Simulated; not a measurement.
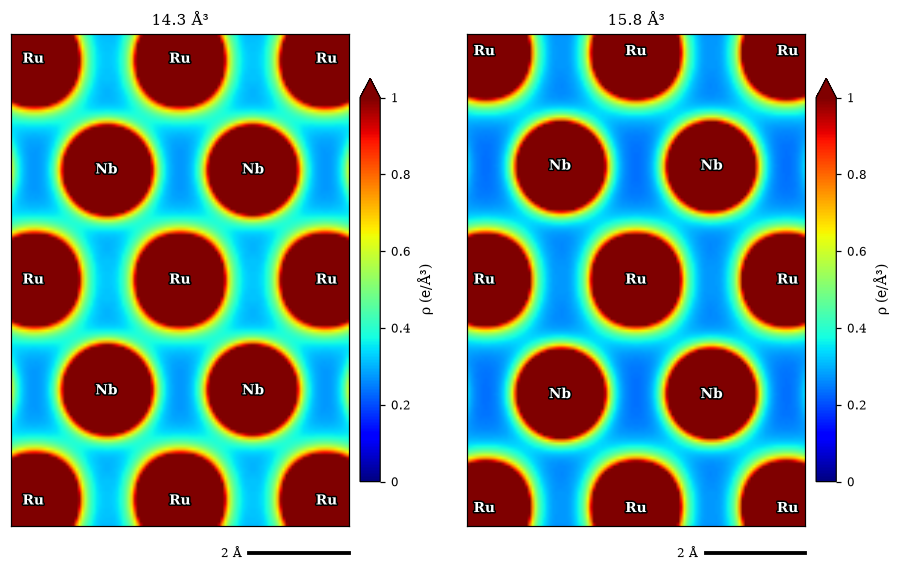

NbRu. The valence charge density (pseudo) of cells scaled evenly to different volumes (given per atom above each panel), on the (101) plane of each (indices in the axes of the cell below), at one length scale and on one colour scale.

The calculation used Kohn-Sham DFT of a periodic cell, r2SCAN, built-in PAW.

The largest cell:

```cif
data_structure
_symmetry_space_group_name_H-M 'P 1'
_symmetry_Int_Tables_number 1
_cell_length_a 3.0395
_cell_length_b 3.0395
_cell_length_c 3.4245
_cell_angle_alpha 90.000
_cell_angle_beta 90.000
_cell_angle_gamma 90.000
_cell_volume 31.64
loop_
_atom_site_label
_atom_site_type_symbol
_atom_site_fract_x
_atom_site_fract_y
_atom_site_fract_z
_atom_site_occupancy
Ru1 Ru 0.50000 0.50000 0.50000 1
Nb1 Nb 0.00000 0.00000 0.00000 1
```

| volume (Å³/atom) | Nb–Ru contact in the plane (Å) | ρ at its midpoint (e/Å³) | pressure (GPa) | 
| --- | --- | --- | --- |
| 14.30 | 2.657 | 0.398 | 29.9 | 
| 15.51 | 2.730 | ? | ? | 
| 15.82 | 2.748 | 0.346 | −0.6 | 

**What values belong in the row with question marks?**

Over the known rows ln ρ falls by 1.54 per Å of Nb–Ru distance (the line through the two), which gives 0.356 e/Å³ at 2.730 Å; the calculation gives 0.355 e/Å³. For the pressure, a straight line in volume between the neighbouring rows gives 5.6 GPa; the calculation gives 4.4, lower because pressure rises ever faster on compression.

Cost: 3 timed runs behind this (r2SCAN single point; inputs of 2 atoms) needed 4.8 to 5.1 s of wall time each, on 2 threads of AMD EPYC 7R43 (Zen 3). Launch command: `dft run input.yaml --threads 2 --pin off --max-ram 5632MiB --backend cpu --events-out ev --progress --plain --runs-dir out`. The hosts were shared, and the program was a development build.
